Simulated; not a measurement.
System: BaGaSnH.

```
CELL_PARAMETERS angstrom
4.53137 0.00000 0.00000
-2.26568 3.92428 0.00000
0.00000 0.00000 5.35476
ATOMIC_POSITIONS crystal
Ga 0.66667 0.33333 0.58770
H 0.66667 0.33333 0.90920
Sn 0.33333 0.66667 0.45940
Ba 0.00000 0.00000 0.00000
```

Space group P3m1.

All numbers below come from an electronic-structure code, DFT, PAW plane waves, PBE.

### Predict the electron localisation function between the atoms.

Ga–H (1.72 Å): the ELF climbs to about 1 towards the hydrogen.
Ba–H (2.66 Å): the ELF climbs to about 1 towards the hydrogen; a hydride-like H with a filled shell, bound largely ionically.
Ga–Sn (2.70 Å): the ELF peaks at about 0.60 between the atoms.

### Does the calculation make it a metal, or give it a gap?

It is gapped, with a Kohn–Sham gap of 0.56 eV on the k-point mesh, an upper bound to the gap of this method.

### Which way does charge flow, and how much by Bader's partition?

Electrons move from Ba towards H and Sn. Bader charges: Ga 0.00, H −0.54, Sn −0.70 and Ba +1.23 e.

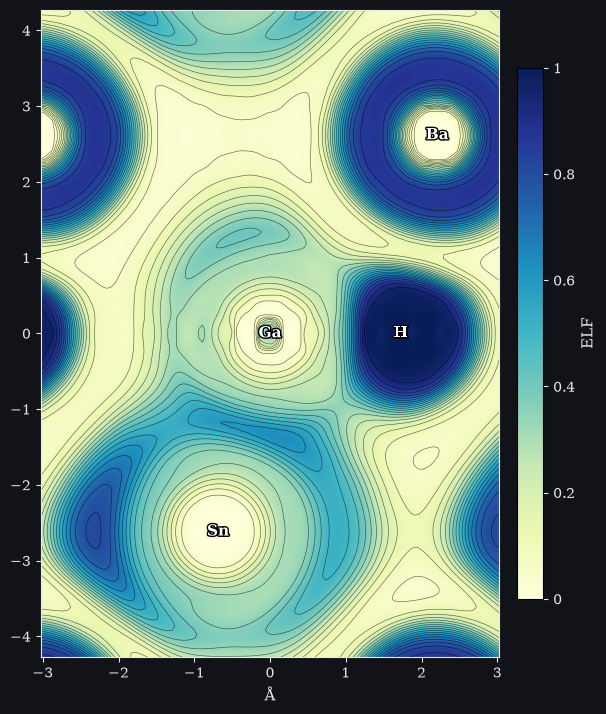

Computed electron localisation function on the (110) plane of the conventional cell. 

Run time: the run behind this (4 atoms in its input) took 41 s of wall time on one thread (processor not recorded). The program was a development build.
